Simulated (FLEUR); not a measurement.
System: HgS (space group F-43m).

How it was computed, with FLEUR MaX-R8.1 (later development tree): all-electron LAPW DFT, no spin polarisation; energies at scaled volumes of the given cell, shape and fractions fixed, counted from the fit's minimum, third-order Birch-Murnaghan fit. All runs: no spin polarisation.

k mesh 8×8×8; occupations Fermi–Dirac; smearing width 0.05 eV; potentials all electron.

Predict the energy against volume, with one curve for each functional. The cases: PBEsol; LDA.

The fitted equilibrium volumes, smallest first, are LDA 24.546, PBEsol 25.384 Å³/atom. The fitted bulk moduli, smallest first, are PBEsol 60.2, LDA 67.5 GPa.

PBEsol:
| volume (Å³/atom) | energy (meV/atom) |
| --- | --- |
| 23.54 | 29.10 |
| 24.05 | 14.78 |
| 24.55 | 5.56 |
| 25.05 | 0.87 |
| 25.55 | 0.19 |
| 26.05 | 3.11 |
| 26.55 | 9.21 |

LDA:
| volume (Å³/atom) | energy (meV/atom) |
| --- | --- |
| 23.54 | 9.35 |
| 24.05 | 2.24 |
| 25.05 | 2.07 |
| 26.05 | 17.22 |
| 26.55 | 29.48 |

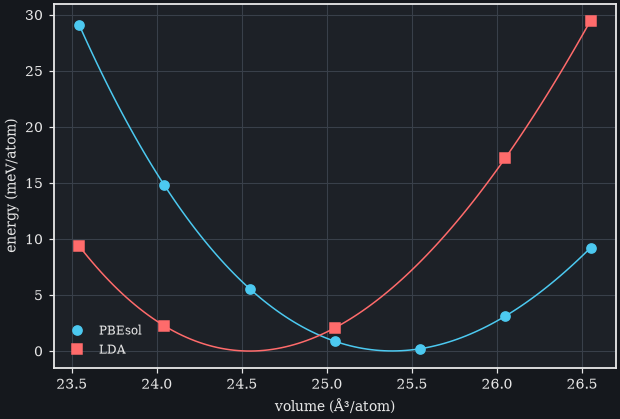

Caveats: spin-orbit coupling left out, heavy elements.
